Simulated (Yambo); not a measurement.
System: WS$_{2}$, space group R3m (No. 160), 3 atoms in the primitive cell; a = 3.158 Å, c = 18.490 Å (hexagonal axes). Starting point: LDA, PseudoDojo 0.4.1 SR LDA standard, no spin polarisation, no spin-orbit coupling, 4×4×4 k mesh, 952 eV cutoff, fixed occupations (Yambo). Many-body step: HF with cutoff of exchange and Vxc 70 Ry.

In LDA the smallest gap over these k points is 1.30 eV, with direct gaps of 2.28 eV at Z, 2.91 eV at (0.00, 0.00, 0.25) and 3.41 eV at Γ.

Question: What does HF give?

Answer: Over the k points that were corrected, the smallest gap goes from 1.30 eV in LDA (Z to (0.00, 0.00, 0.25)) to 6.02 eV in HF (Z to (0.00, 0.00, 0.25)), a change of +4.72 eV (+364 %). Counted from the valence top, the lowest empty level moves by +4.95 eV at Z, +4.72 eV at (0.00, 0.00, 0.25) and +4.94 eV at Γ: a spread of 0.23 eV on a mean of 4.87 eV, so one scissor shift describes this level well. Only two empty levels a point were corrected, so a higher one could drop under them. The top filled level also moves against the valence top, by −0.99 eV at (0.00, 0.00, 0.25).

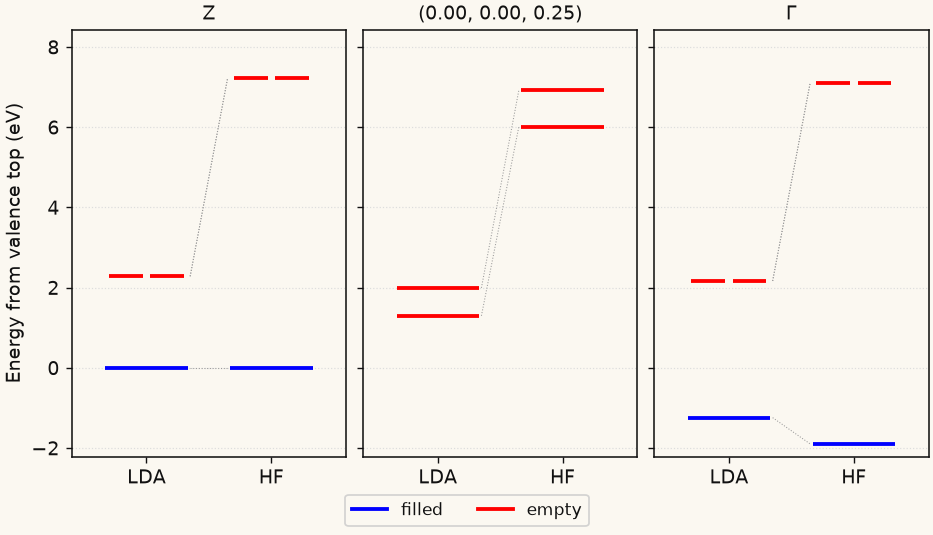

Levels at Z, (0.00, 0.00, 0.25) and Γ in LDA and in HF, each set counted from its own valence top. Only the states that were corrected are drawn, so degenerate partners can be missing. In reduced coordinates of the cell that was run, Z is (0.5, 0.5, 0.5).

| k point | LDA direct gap (eV) | HF direct gap (eV) |
| --- | --- | --- |
| Z | 2.28 | 7.23 |
| (0.00, 0.00, 0.25) | 2.91 | 8.62 |
| Γ | 3.41 | 8.99 |

Hartree-Fock has no screening and overstates gaps by far. The k mesh is coarse (spacing up to 0.58 Å⁻¹), so the values aren't converged. This k mesh misses the band edges, so its gaps are larger than the crystal's. Spin-orbit coupling is left out, which matters for W.

Run time: the Yambo run behind this (3 atoms in its input) needed 11 s of wall time on one thread of Arm Neoverse V1. The host was shared with other jobs, which can slow a run. The ground-state run before it isn't counted.
